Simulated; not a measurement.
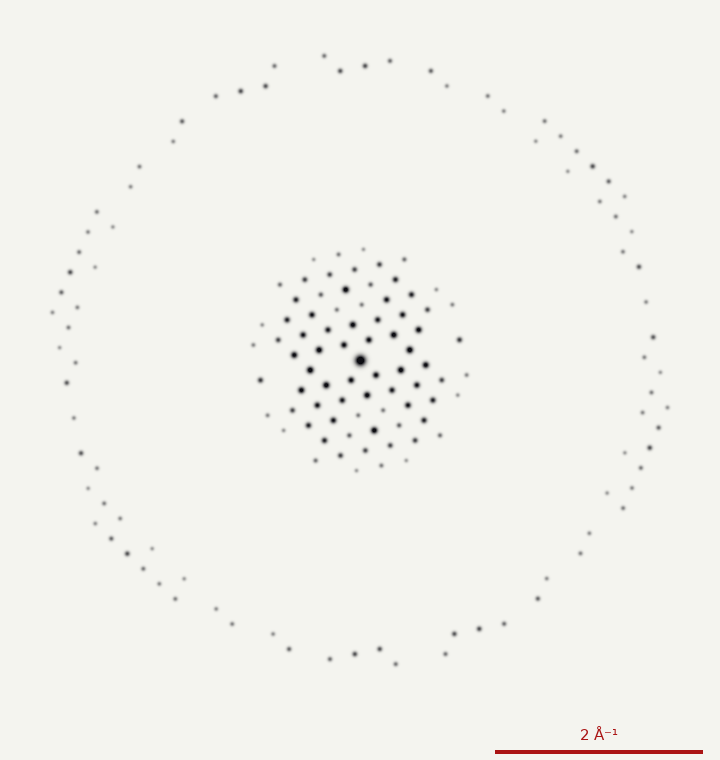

Wide-angle electron diffraction pattern, simulated kinematically at 80 kV (λ = 0.0418 Å, B = 0.2 Å², logarithmic intensity scale). The centre holds the zero-order Laue zone; the ring outside it is the first higher-order Laue zone that is excited.

Measure the ring and find the spacing of the reciprocal-lattice layers along the beam.

The ring radius is about 2.9 Å⁻¹, so H ≈ λG²/2 is about 0.17 Å⁻¹, and 1/H, about 5.8 Å, is the shortest lattice translation along the beam.

The crystal is Co₃O₄, space group Fd-3m (No. 227), a = 8.144 Å, seen along [110]; the conventional repeat 11.52 Å is 2 times 1/H because of the F centring. Structure: the input geometry of an electronic-structure calculation (not necessarily at equilibrium).

What symmetry do the zero layer and the whole pattern have?

Zero layer: 2mm. With the outer ring, and with Friedel's law holding in this kinematic picture: 2mm.

Time and hardware: the calculation behind this (14 atoms in its input) took 6.6 s (wall time) on 2 threads of Arm Neoverse V2, with a peak memory of 0.5 GiB. The host was shared with other jobs. The program was a development build.
